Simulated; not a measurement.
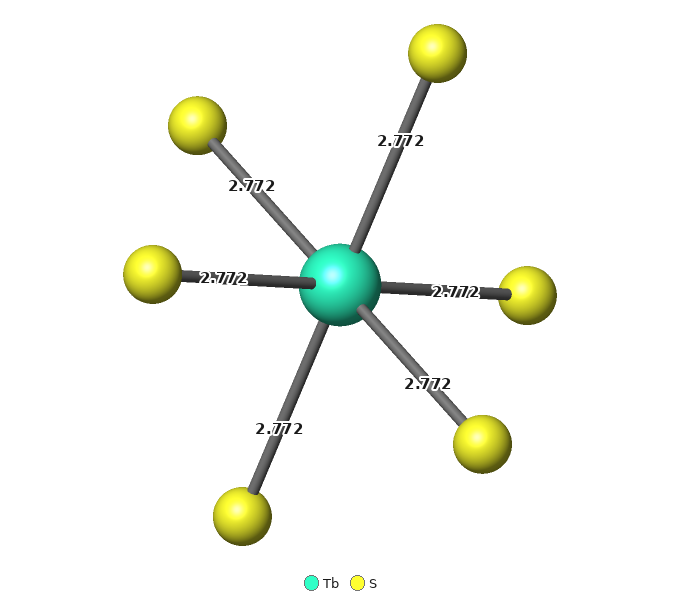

The surroundings of site Tb1 (at 0.333, 0.667, 0.167) in KTbS2 (R-3m, No. 166), with bond lengths in Å.

Origin of the cell: a calculation's input that goes back to an entry of the Crystallography Open Database (an earlier step may have relaxed or displaced it).

```
K Tb S
1.0
     4.05230    0.00000    0.00000
    -2.02615    3.50940    0.00000
     0.00000    0.00000   21.88500
K Tb S
3 3 6
Direct
  0.00000 0.00000 0.00000
  0.66667 0.33333 0.33333
  0.33333 0.66667 0.66667
  0.33333 0.66667 0.16667
  0.00000 0.00000 0.50000
  0.66667 0.33333 0.83333
  0.00000 0.00000 0.23463
  0.66667 0.33333 0.09870
  0.66667 0.33333 0.56796
  0.33333 0.66667 0.43204
  0.33333 0.66667 0.90130
  0.00000 0.00000 0.76537
```

Bond valence s = exp((R0 − d)/b), R0 fitted to published crystal structures with b = 0.37 Å; R0 in Å: Tb3+–S 2.508.

Q: Calculate the bond-valence sum of Tb1 from the bonds drawn.

A: 6 × 0.490 = 2.94 v.u., against a formal valence of 3: a close match.

Further R0 (Å): K+–S 2.580.

Q: And over the whole structure?

A:
```csv
site,"x, y, z",formal valence,bond-valence sum,difference
K1,"0.000, 0.000, 0.000",+1,1.17,0.17
Tb1,"0.333, 0.667, 0.167",+3,2.95,-0.05
S1,"0.000, 0.000, 0.235",−2,2.06,0.06
```

These sums include all anions within 5 Å. The global instability index (root mean square of the differences over all atoms) is 0.10 v.u.: little strain. The cell was not relaxed for this table, and a volume that is off by a few per cent shifts all sums together.

Timing: the run behind this (4 atoms in its input) was stopped at its time limit after 40 min of wall time on one thread (processor not recorded). The program was a development build.
